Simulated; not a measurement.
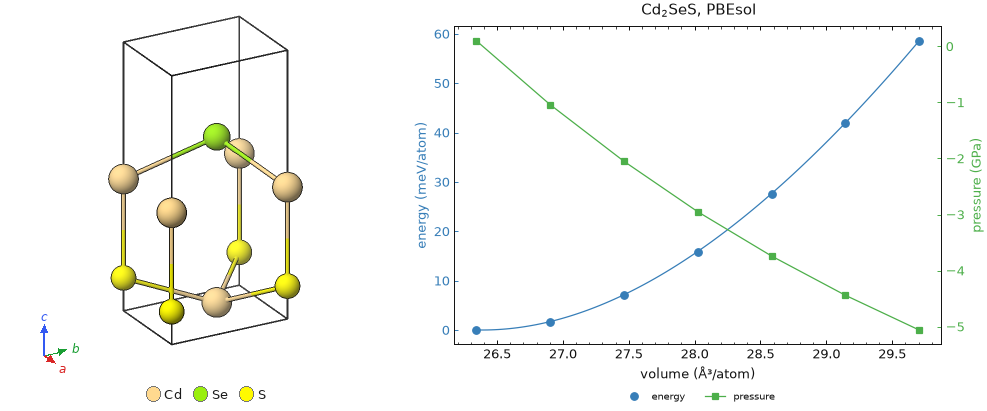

The picture above shows the energy and pressure against volume for Cd₂SeS, space group P3m1 (No. 156). The conventional cell is drawn beside the plot.

Structure:
```yaml
crystal:
  lattice:
    - [4.29765, 0.00000, 0.00000]
    - [-2.14883, 3.72188, 0.00000]
    - [0.00000, 0.00000, 7.00787]
  atoms:
    - { symbol: Cd, position: [0.33333, 0.66667, 0.00964] }
    - { symbol: Cd, position: [0.00000, 0.00000, 0.49023] }
    - { symbol: Se, position: [0.33333, 0.66667, 0.62575] }
    - { symbol: S, position: [0.00000, 0.00000, 0.12238] }
```

Computed with an electronic-structure code: plane-wave DFT, no spin polarisation; energies at scaled volumes of the given cell, shape and fractions fixed, counted from the fit's minimum, third-order Birch-Murnaghan fit. Level: PBEsol.

```csv
setting,value
k mesh,6×6×3
occupations,Fermi–Dirac
smearing width,0.05 eV
potentials,built-in PAW
wave cutoff,420 eV
density cutoff,1680 eV
```

> How stiff is the solid, and where is its volume at rest?

A third-order Birch–Murnaghan fit gives V0 = 26.39 Å³/atom, B0 = 56.4 GPa and B′ = 4.7.

> Read off the course of the pressure.

It falls from 0.10 GPa at volume 26.34 Å³/atom to −5.06 GPa at 29.70 Å³/atom.

Limits of the calculation: the fit and the printed pressures may not fully agree, or the minimum may lie near the end of the range; the atomic fractions, and in a volume scan the shape, are frozen while scaling, which makes layered, chain and framework solids too stiff.

The computed values:

```tsv
volume (Å³/atom)	energy (meV/atom)	pressure (GPa)
26.34	0.01	0.10
26.90	1.70	-1.04
27.46	7.14	-2.05
28.02	15.91	-2.95
28.58	27.64	-3.74
29.14	41.96	-4.44
29.70	58.61	-5.06
```

A run of the PBEsol equation of state behind this (4 atoms in its input) needed 32 s of wall time on one thread of Intel Xeon at 2.3 GHz. The host was shared, and the program was a development build.
